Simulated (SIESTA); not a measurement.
**MgS: 7 runs along one coordinate**

System: MgS (P6₃mc, 4 atoms in the cell).
Method: Kohn-Sham DFT of a periodic cell, LDA, PseudoDojo 0.4 standard, converted to PSML, no spin polarisation (SIESTA 5.4.2).

The 7 runs differ only in the geometry, by an even scaling of the cell at fixed fractional positions. The structure derives from a Materials Project entry.

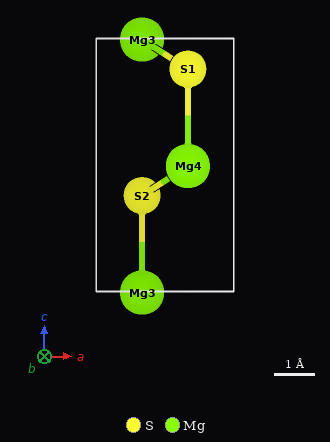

Figure 1. The structure of run 4 (ball-and-stick view of the cell of the calculation, along the b axis; atoms are numbered from 1 in the order of the input). An atom can appear more than once, as a periodic image.

### Input of run 4
```
SystemName                      MgS
SystemLabel                     MgS
NumberOfSpecies                 2
NumberOfAtoms                   4
%block ChemicalSpeciesLabel
  1  16 S
  2  12 Mg
%endblock ChemicalSpeciesLabel

LatticeConstant                 1.0 Ang
%block LatticeVectors
     4.0346224068     0.0000000000     0.0000000000
    -2.0173112034     3.4940854990     0.0000000000
     0.0000000000     0.0000000000     6.4322941800
%endblock LatticeVectors
AtomicCoordinatesFormat         Fractional
%block AtomicCoordinatesAndAtomicSpecies
     0.6666666667     0.3333333333     0.8792441500  1  S
     0.3333333333     0.6666666667     0.3792441500  1  S
     0.3333333333     0.6666666667     0.9957548500  2  Mg
     0.6666666667     0.3333333333     0.4957548500  2  Mg
%endblock AtomicCoordinatesAndAtomicSpecies

%block kgrid.MonkhorstPack
    8   0   0  0.0
    0   8   0  0.0
    0   0   4  0.0
%endblock kgrid.MonkhorstPack
XC.Functional                   LDA
XC.Authors                      PW92
PAO.BasisSize                   DZP
PAO.EnergyShift                 0.003 Ry
Mesh.Cutoff                     800 Ry
OccupationFunction              FD
ElectronicTemperature           0.05 eV
MaxSCFIterations                120
SCF.MustConverge                false
SCF.Mixer.Method                Pulay
SCF.Mixer.Weight                0.25
SCF.Mixer.History               8
SCF.DM.Tolerance                5.0e-05
SCF.H.Tolerance                 1.0e-03 eV
WriteForces                     true
Charge.Mulliken                 end
BandLinesScale                  ReciprocalLatticeVectors
%block BandLines
    1    0.000000   0.000000   0.000000  \Gamma
   11    0.500000   0.000000   0.000000  M
    7    0.333333   0.333333   0.000000  K
   13    0.000000   0.000000   0.000000  \Gamma
    6    0.000000   0.000000   0.500000  A
   11    0.500000   0.000000   0.500000  L
    7    0.333333   0.333333   0.500000  H
   13    0.000000   0.000000   0.500000  A
    1    0.500000   0.000000   0.500000  L
    6    0.500000   0.000000   0.000000  M
    1    0.333333   0.333333   0.000000  K
    6    0.333333   0.333333   0.500000  H
%endblock BandLines
%block PAO.Basis
  Mg 4
  n=2 0 2
    2.614 0.000
  n=3 0 2
    8.196 0.000
  n=2 1 2
    2.949 0.000
  n=3 1 1
    8.196
%endblock PAO.Basis
```

Command:
```bash
siesta < MgS.fdf > MgS.out 2>&1
```

Run 5 has the same physical settings and fractional positions; its lattice vectors (Å) are:
```
   4.061343    0.000000    0.000000
  -2.030671    3.517226    0.000000
   0.000000    0.000000    6.474893
```

### Results, with one run withheld

```tsv
run	volume per atom (Å³)	free energy per atom, from the lowest run given (meV)	pressure (GPa)	gap on the mesh (eV)
1	21.309	14.43	3.84	3.48
2	21.763	5.72	2.35	3.37
3	22.216	1.03	0.99	3.27
4	22.670	0.00	−0.23	3.17
5	23.123	?	?	?
6	23.576	7.52	−2.35	2.98
7	24.030	15.47	−3.25	2.89
```

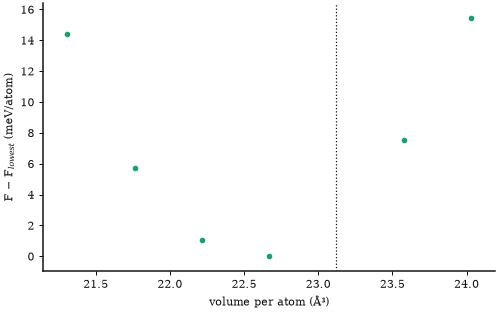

Figure 2. Free energy per atom of the runs given; the dotted line marks run 5.

Estimate the energy of run 5 from the others.

A cubic polynomial in V^(−2/3) (the Birch–Murnaghan form), fitted to the 6 runs given, misses them by at most 0.01 meV per atom. With x = V^(−2/3) − 0.12525 Å⁻², it reads F = −0.062017 + 81.097 x + 5.9853e+05 x² − 12394 x³ (meV per atom). At run 5 it gives 2.27 meV per atom, and the run itself gives 2.26. The slope of the fit gives a pressure −dF/dV of −1.35 GPa there, and the run prints −1.35 GPa. The fit has its minimum at 22.578 Å³ per atom, where V d²F/dV² gives 59.2 GPa. Cell shape and fractional positions are held, so this is the stiffness under even scaling; the relaxed bulk modulus wasn't computed. The gap on the mesh goes, without turning, from 3.48 eV in run 1 to 2.89 eV in run 7; run 5 has 3.07 eV. These are gaps of this functional on this mesh, which can miss the band edges; they aren't the measured gap.

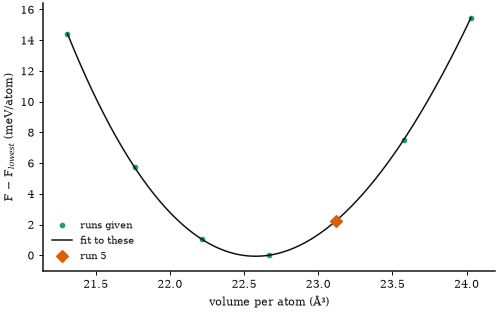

Figure 3. The fit and the withheld run.

### Some lines of the output (run 5)
```
[...]
outcell: Cell volume (Ang**3)        :     92.4916
stepf: Fermi-Dirac step function
siesta: Etot    =     -3831.010320
siesta: FreeEng =     -3831.010320
        iscf     Eharris(eV)        E_KS(eV)     FreeEng(eV)     dDmax    Ef(eV) dHmax(eV)
siesta: E_KS(eV) =            -3832.2011
siesta: E_KS - E_eggbox =     -3832.2011
siesta: Etot    =     -3832.201120
siesta: FreeEng =     -3832.201120
siesta:         Fermi =      -4.907207
siesta: Cell volume =         92.491643 Ang**3
    Orbital volume contribution        =           3.219942 eV
```

Notes: Points of doubt noted for this run: mulliken charges of long orbitals. With a small basis of atomic orbitals these values can differ much from converged plane-wave results.

Wall time of the runs with 4 atoms in the input: LDA band structure, 32 s; LDA single point (6 runs), 31 to 34 s each. They ran on one thread of Arm Neoverse V1. Launch command of the longest: `siesta MgS.fdf > MgS.out 2>&1`. The times give a sense of scale, and aren't a controlled comparison. The hosts were shared, so the times are rough.
